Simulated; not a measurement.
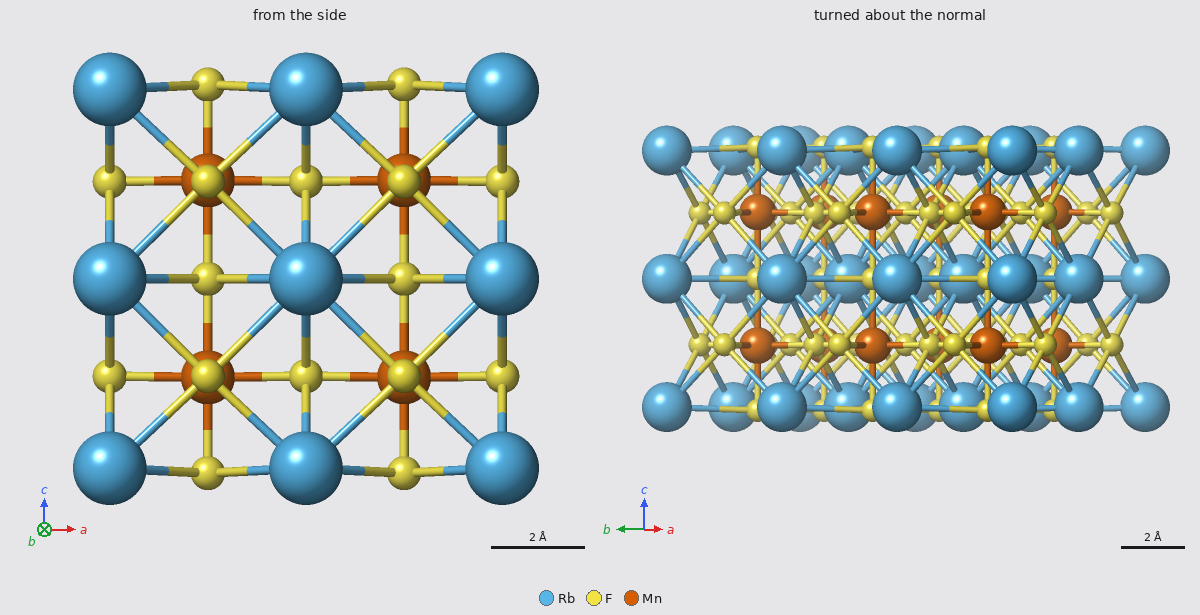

A ball-and-stick picture of a periodic slab, seen from the side and turned about the normal. The surface normal points up in side views; the vacuum is left out. 2×3 cells are drawn in the plane, with atoms at the edges repeated.

The cell holds 3 Rb, 2 Mn, 7 F. The slab was cut from bulk RbMnF3 (Pm-3m).

Question: Which atoms terminate the two faces?

Answer: The top face ends in F and Rb, the bottom face in F and Rb. The two faces are alike.

Question: How thick is it?

Answer: About 8 Å from the lowest to the highest atom.

Question: Name the atomic layers in order from the top face down.

Answer: Five planes: RbF / MnF2 / RbF / MnF2 / RbF.

Question: Give the Miller indices of the face.

Answer: (1 0 0).

The structure was taken from a structure based on an entry of the Materials Project, from which, or from its relaxed cell, a slab was cut. The atoms were relaxed in a fixed cell with the program, DFT PBEsol, scalar-relativistic, plane waves, PAW.

Run time: the PBEsol relaxation behind this (12 atoms in its input) took 4.8 min (wall time) on one thread (processor not recorded). The command was `dft run input.yaml --threads 1 --pin off --max-ram 3072MiB --backend cpu --events-out ev --progress --plain --runs-dir out`. The program was a development build.
